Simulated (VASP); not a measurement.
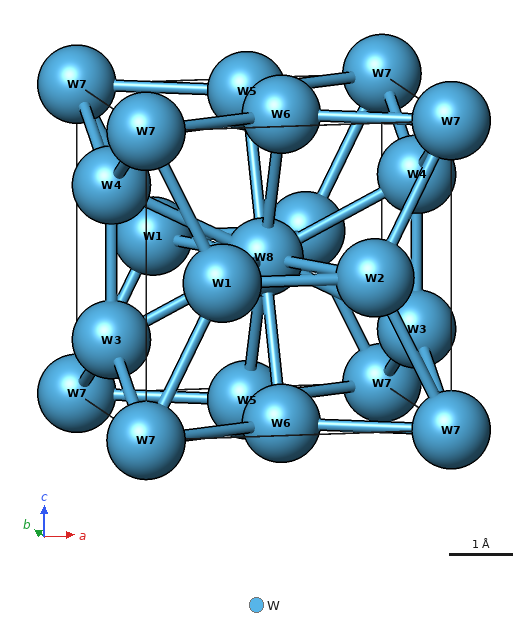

Fig. 1: The input geometry of run 1 (ball-and-stick view of the cell of the calculation, seen slightly off an axis; atoms are numbered from 1 in the order of the input). An atom can appear more than once, as a periodic image. Near neighbours in the periodic cell (some may lie outside the picture): W has 6 W at 2.52 to 2.82 Å; W has 12 W at 2.82 Å.

# Two runs on W

System: W (Pm-3n, 8 atoms in the cell).
Method of run 1: Kohn-Sham DFT of a periodic cell, PBEsol, VASP PAW PBE potentials, recommended, no spin polarisation (VASP 6.6.1).

The structure derives from a Materials Project entry. 

**INCAR, run 1**
```
  ALGO = Normal
  EDIFF = 1E-6
  ENCUT = 700
  GGA = PS
  ISIF = 2
  ISMEAR = 0
  LASPH = True
  LCHARG = False
  LREAL = False
  LWAVE = False
  NBANDS = 66
  NELM = 60
  PREC = Accurate
  SIGMA = 0.1
```

**KPOINTS, run 1**
```
k-points
0
Gamma
  8 8 8
```

**POSCAR, run 1**
```
W
1.0
    5.0363100000      0.0000000000      0.0000000000
    0.0000000000      5.0363100000      0.0000000000
    0.0000000000      0.0000000000      5.0363100000
W
8
Direct
    0.2500000000      1.0000000000      0.5000000000
    0.7500000000      0.0000000000      0.5000000000
    1.0000000000      0.5000000000      0.2500000000
    1.0000000000      0.5000000000      0.7500000000
    0.5000000000      0.7500000000      0.0000000000
    0.5000000000      0.2500000000      1.0000000000
    1.0000000000      1.0000000000      0.0000000000
    0.5000000000      0.5000000000      0.5000000000
```

Launched with:
```bash
cat potpaw_PBE.64/W_sv/POTCAR > POTCAR
mpirun -np 1 vasp_std > vasp.out
```

Hardware: 1 thread of Intel Xeon (Granite Rapids), 64 GiB of memory available, shared host.

**OSZICAR and lines of OUTCAR (run 1)**
```
N       E                     dE             d eps       ncg     rms          rms(c)
DAV:   1     0.178590135085E+04    0.17859E+04   -0.74298E+04  4620   0.246E+03
DAV:   2     0.258953054451E+02   -0.17600E+04   -0.17201E+04  4620   0.755E+02
DAV:   3    -0.108704751206E+03   -0.13460E+03   -0.12508E+03  5230   0.178E+02
DAV:   4    -0.115040591600E+03   -0.63358E+01   -0.60766E+01  5526   0.329E+01
DAV:   5    -0.115218031508E+03   -0.17744E+00   -0.17627E+00  5520   0.545E+00    0.616E+01
DAV:   6    -0.110905246255E+03    0.43128E+01   -0.62315E+00  5366   0.149E+01    0.247E+01
DAV:   7    -0.109757681457E+03    0.11476E+01   -0.35371E+00  5320   0.108E+01    0.187E+00
DAV:   8    -0.109710598543E+03    0.47083E-01   -0.28286E-01  5800   0.428E+00    0.113E+00
DAV:   9    -0.109686080273E+03    0.24518E-01   -0.44395E-02  5624   0.152E+00    0.278E-01
DAV:  10    -0.109685718530E+03    0.36174E-03   -0.40458E-03  5814   0.469E-01    0.109E-01
DAV:  11    -0.109685714277E+03    0.42524E-05   -0.27933E-04  5616   0.844E-02    0.288E-02
DAV:  12    -0.109685709468E+03    0.48093E-05   -0.19867E-05  5594   0.274E-02    0.822E-03
DAV:  13    -0.109685707964E+03    0.15040E-05   -0.32365E-06  4056   0.140E-02    0.493E-03
DAV:  14    -0.109685707400E+03    0.56374E-06   -0.29723E-07  2998   0.392E-03
   1 F= -.10968571E+03 E0= -.10968069E+03  d E =-.100266E-01
[... from OUTCAR:]
  free energy    TOTEN  =      -109.68570740 eV
  energy without entropy =     -109.67568085  energy(sigma->0) =     -109.68069412
 E-fermi :  10.9426     XC(G=0): -13.7049     alpha+bet :-18.0905
  free  energy   TOTEN  =      -109.6857074004 eV
  energy  without entropy=     -109.6756808474  energy(sigma->0) =     -109.68069412
```

For run 2 the input was changed thus:
```diff
-  ENCUT = 700
+  ENCUT = 520
-  SIGMA = 0.1
+  SIGMA = 0.5
```

Predict how the results change.

The energy of run 2 (smearing taken to zero) is 6.2 meV per atom higher, the joint effect of these numerical settings. The number of SCF iterations is the same. The plane waves at Γ go from 5449.0 to 3478.0. On the same kind of shared host run 2 took about 0.57 times as long.

**OSZICAR and lines of OUTCAR (run 2)**
```
N       E                     dE             d eps       ncg     rms          rms(c)
DAV:   1     0.160327876815E+04    0.16033E+04   -0.63495E+04  4620   0.201E+03
DAV:   2     0.640813503653E+01   -0.15969E+04   -0.15599E+04  4620   0.661E+02
DAV:   3    -0.109999806517E+03   -0.11641E+03   -0.10886E+03  5290   0.158E+02
DAV:   4    -0.115219203076E+03   -0.52194E+01   -0.49727E+01  5488   0.286E+01
DAV:   5    -0.115377400622E+03   -0.15820E+00   -0.15728E+00  5446   0.474E+00    0.615E+01
DAV:   6    -0.111077529872E+03    0.42999E+01   -0.62489E+00  5400   0.149E+01    0.247E+01
DAV:   7    -0.109942862147E+03    0.11347E+01   -0.35947E+00  5370   0.109E+01    0.194E+00
DAV:   8    -0.109889759355E+03    0.53103E-01   -0.32448E-01  5784   0.458E+00    0.112E+00
DAV:   9    -0.109865227806E+03    0.24532E-01   -0.44529E-02  5614   0.150E+00    0.277E-01
DAV:  10    -0.109864947193E+03    0.28061E-03   -0.37153E-03  5848   0.444E-01    0.106E-01
DAV:  11    -0.109864941644E+03    0.55486E-05   -0.25088E-04  5660   0.785E-02    0.304E-02
DAV:  12    -0.109864936990E+03    0.46545E-05   -0.19837E-05  5520   0.275E-02    0.903E-03
DAV:  13    -0.109864935364E+03    0.16258E-05   -0.30363E-06  3854   0.135E-02    0.482E-03
DAV:  14    -0.109864934861E+03    0.50232E-06   -0.30355E-07  3040   0.397E-03
   1 F= -.10986493E+03 E0= -.10963114E+03  d E =-.467594E+00
[... from OUTCAR:]
  free energy    TOTEN  =      -109.86493486 eV
  energy without entropy =     -109.39734056  energy(sigma->0) =     -109.63113771
 E-fermi :  10.9155     XC(G=0): -13.7045     alpha+bet :-18.0905
  free  energy   TOTEN  =      -109.8649348614 eV
  energy  without entropy=     -109.3973405564  energy(sigma->0) =     -109.63113771
```

**The two runs side by side**

| quantity | run 1 | run 2 |
| --- | --- | --- |
| outcome | converged | converged |
| free energy per atom (eV) | −13.7107 | −13.7331 |
| energy per atom, smearing taken to zero (eV) | −13.7101 | −13.7039 |
| gap on the mesh (eV) | 0.00 | 0.00 |
| pressure (GPa) | 0.00 | 0.14 |
| largest force (eV/Å) | 0.000 | 0.000 |
| SCF iterations | 14 | 14 |
| irreducible k-points | 35 | 35 |
| plane waves at Γ | 5449 | 3478 |

For both runs: Spin–orbit coupling is left out, which matters for W.

Cost: of two timed runs behind this (PBEsol single point; inputs of 8 atoms), the shorter took 2.4 min of wall time and the longer 4.1 min, on one MPI rank of Intel Xeon 6975P-C (Granite Rapids). The machines were shared, so the times are rough.
